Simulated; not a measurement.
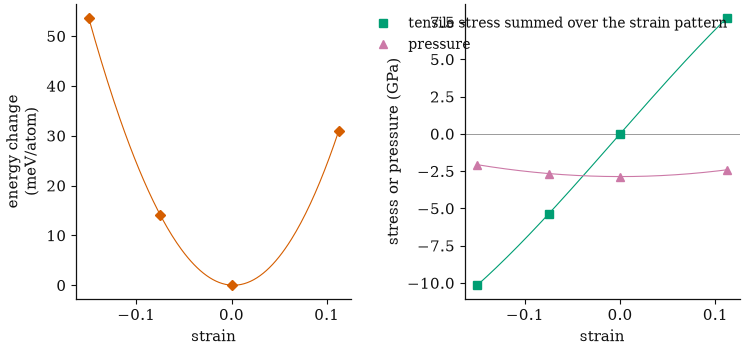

Plotted: energy change, tensile stress summed over the strain pattern and pressure against strain for LiBe, space group Pm-3m (No. 221).

Starting cell:
```xyz
2
Lattice="2.8112 0.0000 0.0000 0.0000 2.8112 0.0000 0.0000 0.0000 2.8112" Properties=species:S:1:pos:R:3 pbc="T T T"
Li    0.0000    0.0000    0.0000
Be    1.4056    1.4056    1.4056
```

How it was computed, with an electronic-structure code: homogeneous strain of a crystal along one Voigt pattern with engineering shear, fractional coordinates fixed, by plane-wave density functional theory with PAW datasets, free energies less that of the undisturbed cell, pressure positive in compression; scalar-relativistic. Level: LDA, no spin polarisation.

wave cutoff 420 eV; k mesh 16×16×16; occupations Gaussian; smearing width 0.15 eV; k shift (0, 0, 0) (mesh steps); start as given; strain pattern (0, 0, 0, 0, 0, 1) (xx yy zz yz xz xy with engineering shear).

Give the values behind the plot as a table.

| strain | energy change (meV/atom) | tensile stress summed over the strain pattern (GPa) | pressure (GPa) |
| --- | --- | --- | --- |
| −0.1500 | 53.72 | −10.2 | −2.068 |
| −0.0750 | 14.16 | −5.4 | −2.664 |
| 0.0000 | 0.00 | 0.0 | −2.866 |
| 0.1125 | 30.93 | 7.8 | −2.408 |

Keep in mind: reference crystal is not relaxed.

Time and hardware: 4 of the runs behind this (LDA single point; inputs of 2 atoms) needed 2.3 to 14 s of wall time each, on one thread (processor not recorded). Launch command: `dft run input.yaml --threads 1 --pin off --max-ram 1228MiB --backend cpu --events-out ev --progress --plain --runs-dir out`. The program was a development build.
